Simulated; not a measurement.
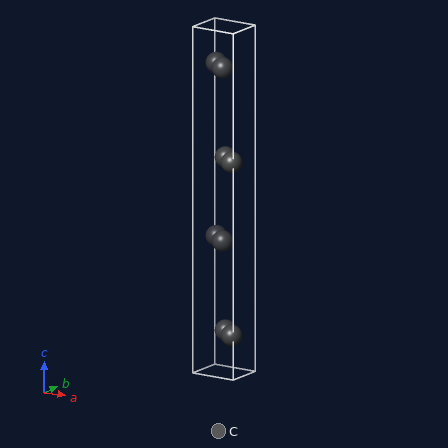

System: C, space group Fmmm (No. 69). The picture shows the cell.

Starting cell:
```yaml
crystal:
  lattice:
    - [-1.22277, 2.11674, 0.00000]
    - [-1.22277, -2.11674, 0.00000]
    - [0.00000, 0.00000, 13.47064]
  atoms:
    - { symbol: C, position: [0.91670, 0.08330, 0.12500] }
    - { symbol: C, position: [0.91670, 0.08330, 0.62500] }
    - { symbol: C, position: [0.41670, 0.58330, 0.87500] }
    - { symbol: C, position: [0.41670, 0.58330, 0.37500] }
    - { symbol: C, position: [0.08330, 0.91670, 0.87500] }
    - { symbol: C, position: [0.08330, 0.91670, 0.37500] }
    - { symbol: C, position: [0.58330, 0.41670, 0.12500] }
    - { symbol: C, position: [0.58330, 0.41670, 0.62500] }
```

How it was computed, with an electronic-structure code: rigid slide of a crystal across a plane by tilting cell vector c, one fault a cell, unrelaxed, by plane-wave density functional theory with PAW datasets, free energies less that of the undisturbed cell; scalar-relativistic. Level: LDA, no spin polarisation.

wave cutoff 420 eV; k mesh 22×22×4; occupations Gaussian; smearing width 0.15 eV; k shift (0, 0, 0) (mesh steps); start relaxed; height of the cut 0 (fraction of cell vector c); slip vector (1, 1) (multiples of cell vectors a and b).

The points at slip 0.6, 0.7, 0.8 and 0.9 follow from computed ones by symmetry.

What does the calculation give for the fault energy against slip? The slip takes the values 0.0, 0.1, 0.2, 0.3, 0.4, 0.5, 0.6, 0.7, 0.8, 0.9.

The highest fault energy among the points, a lower bound to the barrier to rigid slip along this vector, is 70.9 mJ/m² at slip 0.5; no local minimum, hence no metastable fault, shows among the points. The spacing at cut is 3.37 Å.

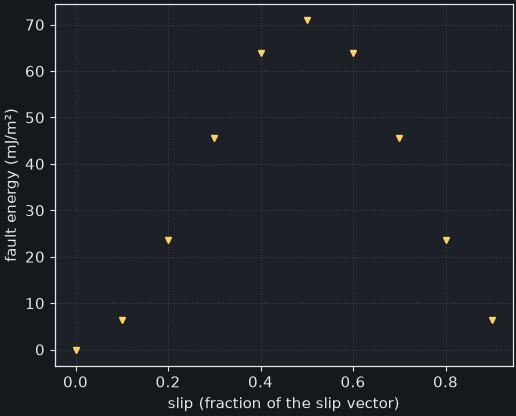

Timing: 6 of the runs behind this (LDA single point; inputs of 8 atoms) took 7.2 to 15 s of wall time each (median 13 s), on 2 threads of Intel Xeon 6975P-C (Granite Rapids). Launch command: `dft run input.yaml --threads 2 --pin off --max-ram 5120MiB --backend cpu --events-out ev --progress --plain --runs-dir out`. The hosts were shared, so the times are rough. The program was a development build.
